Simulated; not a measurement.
```xyz
12
Lattice="4.0235 0.0000 0.0000 0.0000 10.3208 0.0000 0.0000 0.0000 5.7258" Properties=species:S:1:pos:R:3 pbc="T T T"
Y     0.0000    3.1906    1.4314
Y     2.0118    8.3510    1.4314
Y     0.0000    7.1302    4.2943
Y     2.0118    1.9698    4.2943
Al    0.0000    0.0000    0.0000
Al    2.0118    5.1604    0.0000
Al    0.0000    0.0000    2.8629
Al    2.0118    5.1604    2.8629
Ge    0.0000    6.2444    1.4314
Ge    2.0118    1.0840    1.4314
Ge    0.0000    4.0764    4.2943
Ge    2.0118    9.2368    4.2943
```

Space group Cmcm.

Level of theory: DFT PBEsol, scalar-relativistic, plane waves, PAW.

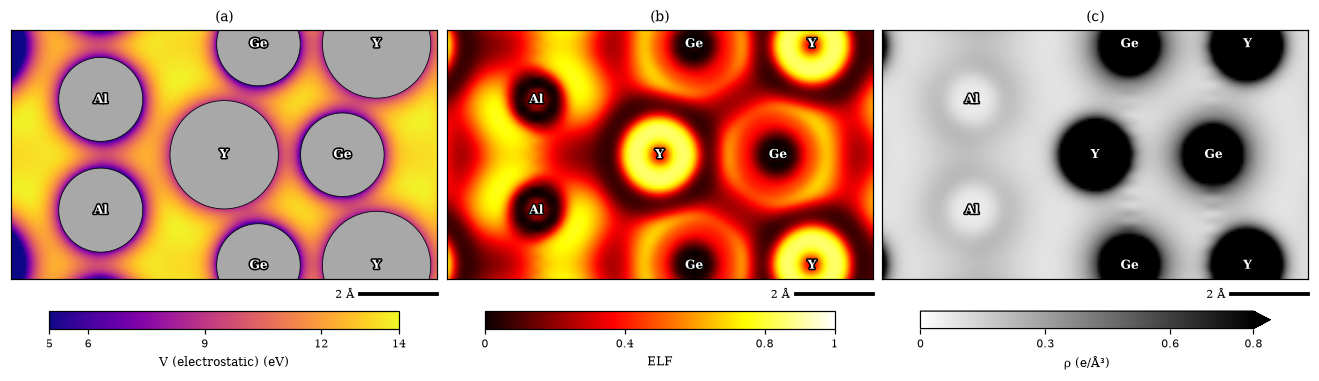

YAlGe. (a) electrostatic potential (local pseudopotential plus Hartree) felt by an electron; (b) electron localisation function; (c) valence charge density (pseudo) on the (100) plane of the conventional cell. Grey discs cover the atomic cores in the potential map.

Core electrons are frozen (PAW), and the valence fields are smoothed inside the atomic spheres.

What does the map show?

Answer.
- The plane passes through Y, Al and Ge nuclei.
- Y–Ge (3.00 Å): ρ at the midpoint is about 0.2 e/Å³; the ELF peaks at about 0.60 in the valence shell of Ge, 1.2 Å from its nucleus, and drops to about 0.15 between the two atoms: no shared electron pair shows on this line.
- Y–Ge (3.05 Å): ρ at the midpoint is about 0.19 e/Å³; the ELF peaks at about 0.60 in the valence shell of Ge, 1.2 Å from its nucleus, and drops to about 0.15 between the two atoms; no localised pair shows between them.
- Between the atoms the lowest density in this plane is 0.09 e/Å³.
- The features right at Y lie inside the PAW spheres, where the map follows smoothed inner orbitals and isn't to be read closely.
- Outside the cores the potential energy rises away from the atoms and is highest about 2.1 Å from the nearest atoms; its zero is arbitrary.

How much charge does the calculation move between the atoms?

Answer. Electrons move from Y and Al towards Ge. Bader charges: Y +1.40, Al +0.53 and Ge −1.92 e.

Timing: the PBEsol single point behind this (6 atoms in its input) needed 3.1 min on one thread of Arm Neoverse V1, with a peak memory of 1.1 GiB. The command was `dft run input.yaml --threads 1 --pin off --max-ram 2560MiB --backend cpu --events-out ev --progress --plain --runs-dir out`. The host was shared, so the time is rough. The program was a development build.
